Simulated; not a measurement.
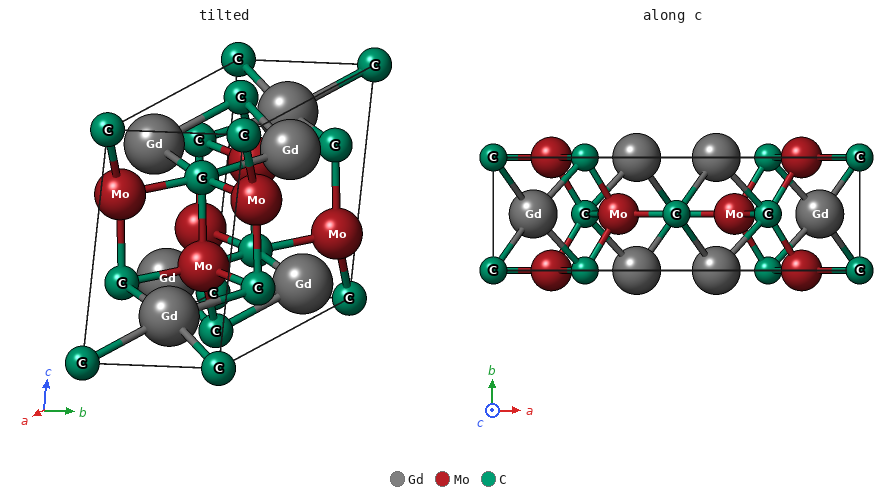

Ball-and-stick model, viewed slightly off an axis and along the c axis. Atoms at the boundary of the conventional unit cell (the box) are drawn once for each face, edge or corner they touch.

Gd2Mo2C3, space group C2/m (No. 12), a = 11.886 Å, b = 3.367 Å, c = 5.776 Å, α = 90.00°, β = 113.37°, γ = 90.00°. It goes back to a measured structure from the Crystallography Open Database. Earlier steps of the study may have refined or changed the cell and positions. The program was used for an electronic-structure calculation on it.

This one geometry was computed with an electronic-structure code (DFT, plane waves, PAW) at four levels of theory: r2SCAN, PBE with spin-orbit coupling, LDA and PBEsol.

Q: Which level gives the highest pressure at this volume, and what does that say about its equilibrium volume?

A: Highest: r2SCAN (-0.6 GPa) and PBE with spin-orbit coupling (-0.1 GPa), which points to the largest equilibrium volume. Lowest, with the smallest volume: LDA (-9.2 GPa). Levels within 0.5 GPa of each other can't be told apart.

Q: How does the band gap change with the level of theory?

A: All levels give a metal.

Q: Collect the results in a table.

A:
| level | cutoff (eV) | k-mesh of the run's cell | gap (eV) | pressure (GPa) | absolute moment (μB/atom) |
| --- | --- | --- | --- | --- | --- |
| r2SCAN | 500 | 10×10×6 | metal | -0.6 | 2.12 |
| PBE with spin-orbit coupling | 420 | 10×10×6 | metal | -0.1 | 2.05 |
| LDA | 420 | 10×10×6 | metal | -9.2 | 2.05 |
| PBEsol | 420 | 10×10×6 | metal | -5.5 | 2.06 |

Gaps are taken on the k-mesh, the band path or extra points of each run.

Wall times with 7 atoms in the input: LDA single point, 16 s; PBEsol single point, 18 s; r2SCAN single point, 51 s; PBE single point with spin-orbit coupling, 3.5 min. They ran on 4 threads of Intel Xeon Platinum 8559C (Emerald Rapids). Launch command: `dft run input.yaml --threads 4 --pin off --max-ram 8192MiB --backend cpu --events-out ev --progress --plain --runs-dir out`. This isn't a like-for-like benchmark. The hosts were shared with other jobs. The program was a development build.
